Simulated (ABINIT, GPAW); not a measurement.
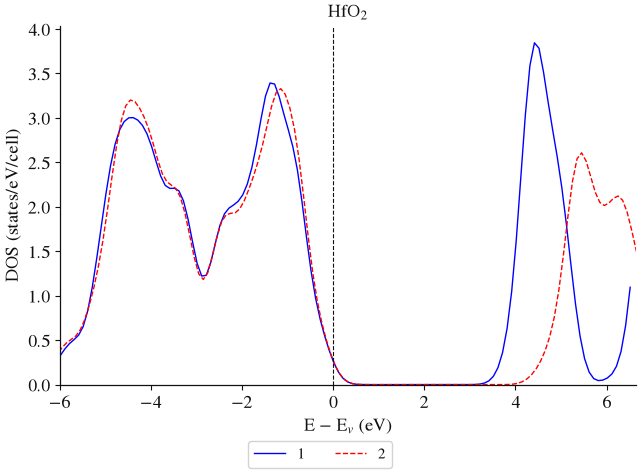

Total densities of states of fluorite-type HfO2, space group Fm-3m, 3 atoms in the primitive cell (cubic a = 5.115 Å), by two methods on the same cell. The DOS curves are built from the levels of the k mesh with Gaussians 0.55 eV wide, which also blur the band edges; ripples of that width can come from the mesh. Each is counted from its own valence-band top.

Q: Which curve is which? The methods: PBEsol+U (4 eV) (GPAW), PBE (ABINIT).

A: 1 is PBE (ABINIT); 2 is PBEsol+U (4 eV) (GPAW). PBE (ABINIT) gives a gap of 3.68 eV and PBEsol+U (4 eV) (GPAW) gives a gap of 4.34 eV.

Settings. PBE (ABINIT): SG15 NC PBE v1.2, no spin polarisation, no spin-orbit coupling, 9×9×9 k mesh, 1143 eV cutoff, Fermi-Dirac smearing of 0.05 eV (ABINIT 10.8.3 (patched build)). PBEsol+U (4 eV) (GPAW): Hf d U = 4 eV, PAW data sets generated in the run's folder for this functional, no spin polarisation, no spin-orbit coupling, 9×9×9 k mesh, 800 eV cutoff, Fermi-Dirac smearing of 0.05 eV (GPAW 26.7.0).

Gaps are the smallest over all k points computed. The two runs differ in program as well. The mesh misses the band edges, which the band path finds closer together. Spin-orbit coupling is left out, which matters for Hf. The usual form of HfO2 is monoclinic (baddeleyite). LDA, GGA and most meta-GGA functionals understate gaps.

Wall times with 3 atoms in the input: PBEsol+U band structure in GPAW, 76 s on one thread of Arm Neoverse V1. Time covers all that its run computed. The hosts were shared with other jobs, which can slow a run.
